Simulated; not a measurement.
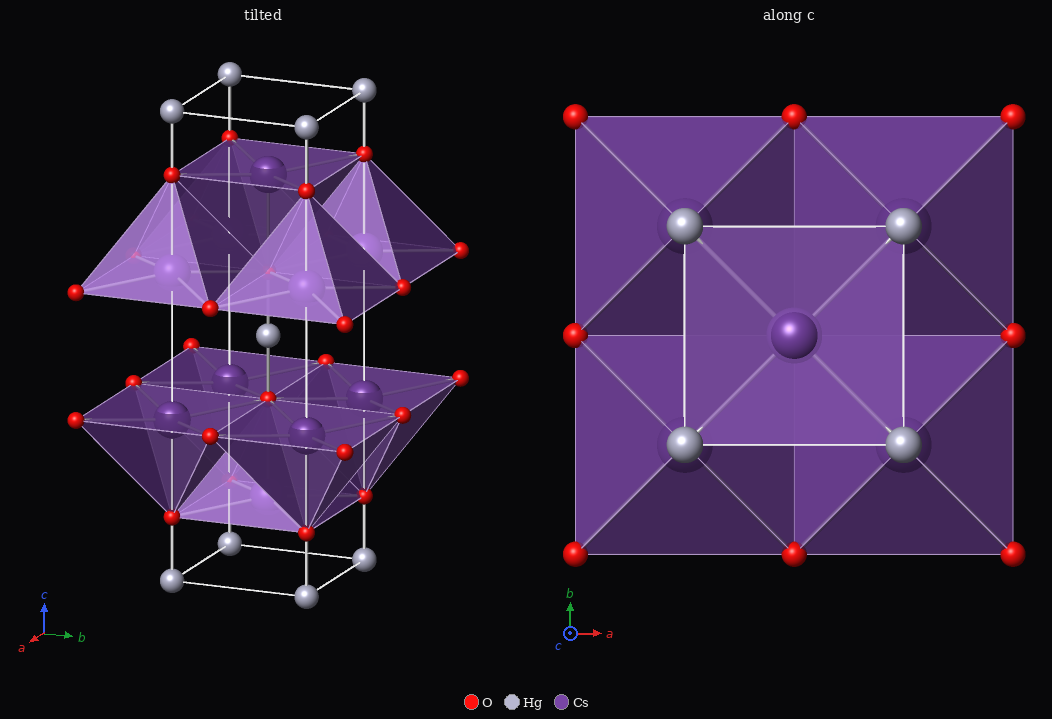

The image is a polyhedral drawing of a crystal, viewed slightly off an axis and along the c axis. The lines enclose the conventional unit cell; boundary atoms appear with their images. Some atoms of the next cells are drawn as well. Cell: a = 4.34 Å, b = 4.34 Å, c = 14.48 Å, α = 90.00°, β = 90.00°, γ = 90.00°.

The picture shows a structure as deposited in the Crystallography Open Database, scaled to 99.4 % of the listed volume; the geometry isn't optimised. It was the input of a calculation with the program.

> Describe the arrangement of the atoms.

Composition: Cs2HgO2. It takes space group I4/mmm (No. 139) on a body-centred tetragonal lattice. Cell content 4 Cs, 2 Hg, 4 O; Z = 2. The polyhedra are CsO5 square pyramids; they share corners and edges. Each O atom is coordinated by five Cs and one Hg in a distorted octahedral arrangement (about 3.0 to 3.1 Å to Cs, 2.0 Å to Hg). Hg is coordinated by two O in a linear arrangement at about 2.0 Å. The Cs atoms are each bonded to five O in a distorted square pyramidal arrangement at about 3.0 to 3.1 Å. With all bonds counted the structure is a three-dimensional framework. Leaving out the bonds to Cs, what remains is separate HgO2 groups.

Results below were computed with DFT, PAW plane waves, HSE06; the settings were plane-wave cutoff 420 eV, k-points about 0.50 Å⁻¹ apart, Methfessel-Paxton smearing of 0.034 eV, no spin polarisation.

> What does the calculation say: metal or gapped?

An insulator at this level, with a gap of 3.56 eV on the k-mesh.

> Give the Bader charge of each element.

Cs +0.83 e; Hg +0.68 e; O -1.17 e.

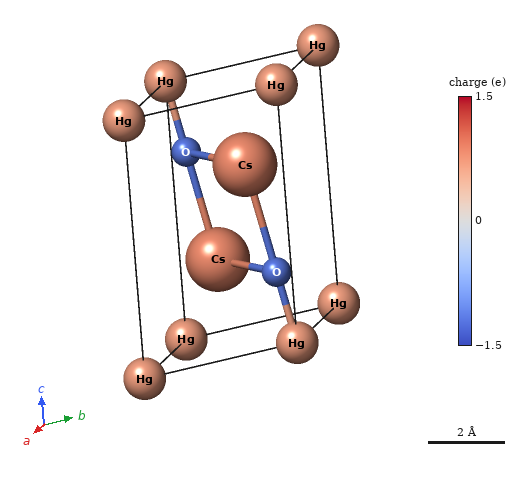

The atoms coloured by those charges. The run's cell of 5 atoms is drawn, so axes and origin can differ from the first picture.

> Are forces and stress small enough to call this relaxed?

No. The largest force is 0.38 eV/Å, on O. The pressure is 1.0 GPa. The stress isn't hydrostatic: its largest component is 1.8 GPa.

Run time: the run behind this (5 atoms in its input) took 31 s (wall time) on 2 threads (processor not recorded). The program was a development build.
